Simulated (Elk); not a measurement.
Structure data:

```cif
data_structure
_symmetry_space_group_name_H-M 'P 1'
_symmetry_Int_Tables_number 1
_cell_length_a 4.0719
_cell_length_b 4.0719
_cell_length_c 3.3793
_cell_angle_alpha 90.000
_cell_angle_beta 90.000
_cell_angle_gamma 90.000
_cell_volume 56.03
loop_
_atom_site_label
_atom_site_type_symbol
_atom_site_fract_x
_atom_site_fract_y
_atom_site_fract_z
_atom_site_occupancy
Ce1 Ce 0.00000 0.00000 0.00000 1
Sb1 Sb 0.50000 0.50000 0.50000 1
```

Before looking at a picture, describe the arrangement of atoms.

Composition: CeSb. It is primitive tetragonal, space group P4/mmm (No. 123). The cell has 2 atoms, namely 1 Ce, 1 Sb. Each Ce has eight Sb in a distorted cubic arrangement at 3.34 Å. Around each Sb lie eight Ce in a distorted cubic arrangement at 3.34 Å. The bonds build a three-dimensional framework.

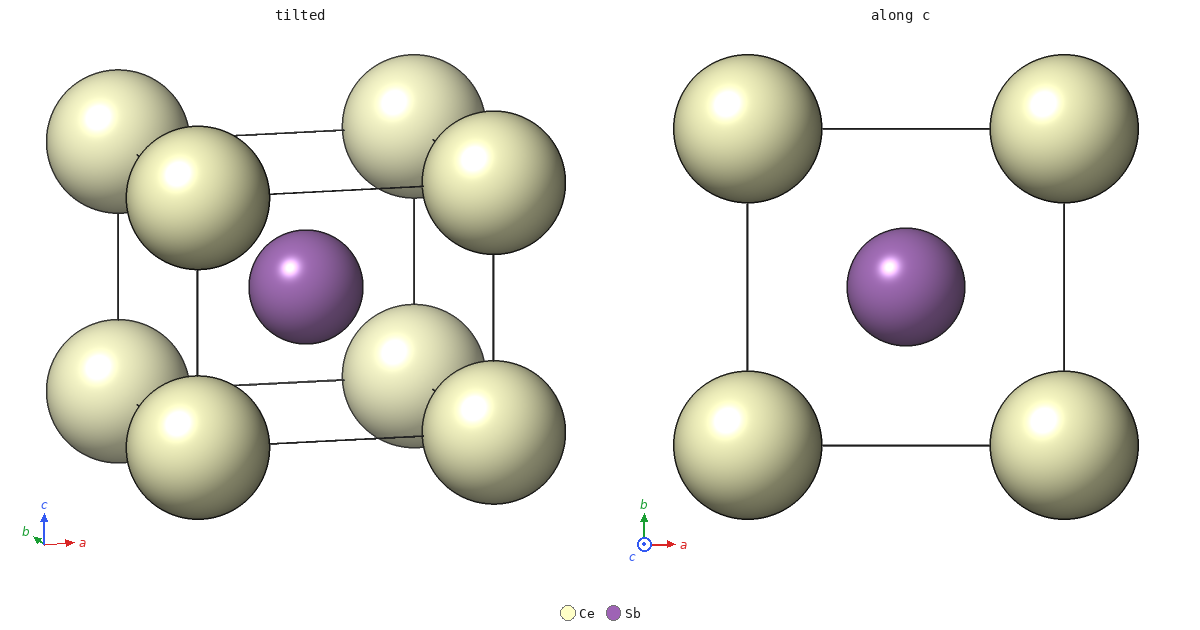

This spheres-only model is shown slightly off an axis and along the c axis. The conventional unit cell is outlined; an atom on or near a face, edge or corner is repeated at each equivalent position. Colours: cerium light yellow, antimony purple.

The structure was taken from a structure listed in the Materials Project. Earlier steps of the study may have refined or changed the cell and positions. It was set up as input for a calculation with Elk.

The Elk run behind this (2 atoms in its input) lasted 0.02 s of wall time on one thread (processor not recorded). The command was `OMP_NUM_THREADS=1 elk`.
